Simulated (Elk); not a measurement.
# A series of single points on TiRu

System: TiRu (2 atoms in the cell).
Method: Kohn-Sham DFT of a periodic cell, PBEsol, APW+lo converged, no spin polarisation (Elk 11.2.3 (patched build)).

The 7 runs differ only in the geometry, by an even scaling of the cell at fixed fractional positions. The structure derives from an entry of the Crystallography Open Database.

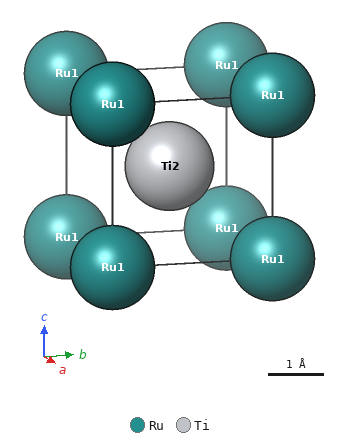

Figure 1. The structure of run 4 (spheres-only view of the cell of the calculation, seen slightly off an axis; atoms are numbered from 1 in the order of the input). An atom can appear more than once, as a periodic image.

### Input of run 4
```
tasks
  0

xctype
  22

rgkmax
  10.0

gmaxvr
  20.0

lmaxapw
  10

lmaxo
  8

nrmtscf
  1.5

nxlo
  2

lorbcnd
  .true.

nempty
  8

epspot
  1e-06

epsengy
  1e-05

maxscl
  120

stype
  3

swidth
  0.001837466

tforce
  .true.

sppath
  './'

avec
  5.79579002423 0.00000000000 0.00000000000
  0.00000000000 5.79579002423 0.00000000000
  0.00000000000 0.00000000000 5.79579002423

atoms
  2
  'Ru.in'
  1
  0.0000000000 0.0000000000 0.0000000000   0.000 0.000 0.000
  'Ti.in'
  1
  0.5000000000 0.5000000000 0.5000000000   0.000 0.000 0.000

ngridk
  9 9 9
```

Command:
```bash
OMP_NUM_THREADS=2 elk
```

Lattice vectors (Å) and fractional positions of run 4:
```
   3.067000    0.000000    0.000000
   0.000000    3.067000    0.000000
   0.000000    0.000000    3.067000
Ru  0.000000  0.000000  0.000000
Ti  0.500000  0.500000  0.500000
```

Run 2 differs from it as follows:
```diff
-  5.79579002423 0.00000000000 0.00000000000
-  0.00000000000 5.79579002423 0.00000000000
-  0.00000000000 0.00000000000 5.79579002423
+  5.71745893523 0.00000000000 0.00000000000
+  0.00000000000 5.71745893523 0.00000000000
+  0.00000000000 0.00000000000 5.71745893523
```

### Results, with one run withheld

| run | volume per atom (Å³) | free energy per atom, from the lowest run given (meV) |
| --- | --- | --- |
| 1 | 13.559 | 18.82 |
| 2 | 13.848 | ? |
| 3 | 14.136 | 0.00 |
| 4 | 14.425 | 4.14 |
| 5 | 14.713 | 16.04 |
| 6 | 15.002 | 34.93 |
| 7 | 15.290 | 60.08 |

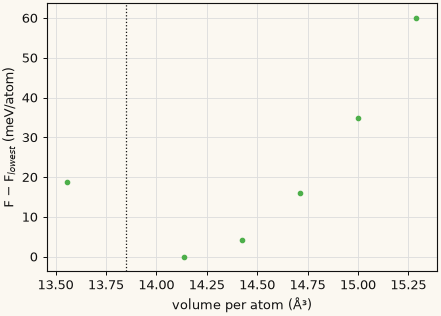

Figure 2. Free energy per atom of the runs given; the dotted line marks run 2.

Estimate the energy of run 2 from the others.

A cubic polynomial in V^(−2/3) (the Birch–Murnaghan form), fitted to the 6 runs given, misses them by at most 0.02 meV per atom. With x = V^(−2/3) − 0.16816 Å⁻², it reads F = 6.5749 − 4572.4 x + 7.9362e+05 x² + 7.7058e+05 x³ (meV per atom). At run 2 it gives 4.56 meV per atom, and the run itself gives 4.55. The fit has its minimum at 14.138 Å³ per atom, where V d²F/dV² gives 236 GPa: the bulk modulus at this level, since symmetry fixes the shape and the positions.

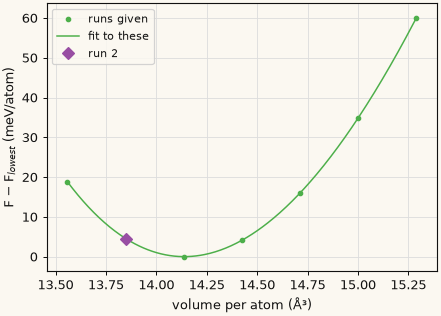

Figure 3. The fit and the withheld run.

### End of the output (run 2)
```
[...]

Charges :
 core                        :    38.00000000
 valence                     :    28.00000000
 interstitial                :    3.145864716
 muffin-tins (core leakage)
  species : 1 (Ru)
   atom 1                    :    42.65511746     ( -0.9858828882E-06)
  species : 2 (Ti)
   atom 1                    :    20.19901782     ( -0.7436196565E-06)
 total in muffin-tins        :    62.85413528
 total calculated charge     :    66.00014446
 total charge                :    66.00000000
 error                       :   0.1444604707E-03

┌──────────────────────────────┐
│ Self-consistent loop stopped │
└──────────────────────────────┘

Wrote STATE.OUT

Warning : forces can be off the total's slope at a low rgkmax or by a GGA

Forces :
 species :    1 (Ru)
  atom :    1
   Hellmann-Feynman          :    -0.00000000    0.00000000    0.00000000
   IBS                       :     0.00000000   -0.00000000    0.00000000
   total force               :     0.00000000    0.00000000    0.00000000
   total magnitude           :     0.00000000
 species :    2 (Ti)
  atom :    1
   Hellmann-Feynman          :     0.00000000    0.00000000    0.00000000
   IBS                       :    -0.00000000    0.00000000    0.00000000
   total force               :    -0.00000000    0.00000000    0.00000000
   total magnitude           :     0.00000000
```

Warnings of the run: forces can be off the total's slope: 2 to 8 per cent in diamond at rgkmax 7 and under, 4e-4 Ha/bohr in iron by PBE: check them with a larger rgkmax.

Time and hardware: 7 timed runs behind this (PBEsol equation of state; inputs of 2 atoms) needed 28 to 33 s of wall time each (median 31 s), on 2 threads of Arm Neoverse V2. The hosts were shared with other jobs, which can slow a run.
